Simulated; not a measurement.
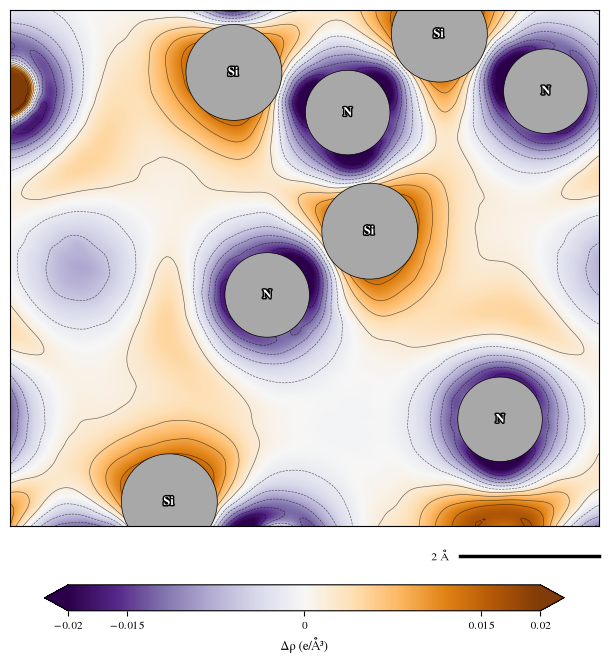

Si3N4. Difference of the valence pseudo-densities of two functionals at the same geometry, on the (001) plane of the calculation cell: one of PBE and r2SCAN less the other.

Both computed with an electronic-structure code (plane waves, PAW), on the same k-point mesh. Grey discs cover the atomic cores.

```xyz
28
Lattice="7.7660 0.0000 0.0000 -3.8830 6.7256 0.0000 0.0000 0.0000 5.6297" Properties=species:S:1:pos:R:3 pbc="T T T"
Si   -1.3480    3.4425    3.8218
Si    1.5757    3.8370    3.8218
Si   -0.2278    6.1717    3.8218
Si    3.6553    0.5538    1.0070
Si    2.5351    3.2831    1.0070
Si    5.4588    2.8886    1.0070
Si    1.3182    1.1281    2.6565
Si    6.1299    0.5775    2.6565
Si    4.2009    5.0199    2.6565
Si    0.3179    1.7057    5.4713
Si   -2.5648    5.5974    5.4713
Si    2.2469    6.1480    5.4713
N     0.0000    0.0000    2.6633
N     0.0000    0.0000    5.4781
N     0.0000    4.4837    3.4951
N     3.8830    2.2418    0.6802
N     2.7250    4.1030    2.5441
N     2.8502    0.3084    2.5441
N     6.0738    2.3141    2.5441
N     2.1908    4.4114    5.3590
N    -1.1580    2.6226    5.3590
N    -1.0328    6.4171    5.3590
N     1.2178    2.1432    4.0465
N     1.4180    6.7086    4.0465
N    -2.6358    4.5993    4.0465
N     1.2472    2.1263    1.2317
N     5.1008    4.5823    1.2317
N     5.3010    0.0169    1.2317
```

> Which was subtracted from which, and what does the map show?

It is PBE less r2SCAN. Against r2SCAN, PBE gives less density around N (−0.014 e/Å³ on average at 0.8 Å from the nucleus) and a change of −0.013 e/Å³ at the midpoint of Si–N.

Time and hardware: of two timed runs behind this (inputs of 28 atoms), the shorter took 2.4 min of wall time and the longer 3.2 min, on one thread of Arm Neoverse V1. Launch command: `dft run input.yaml --threads 1 --pin off --max-ram 2560MiB --backend cpu --events-out ev --progress --plain --runs-dir out`. The hosts were shared, and the program was a development build.
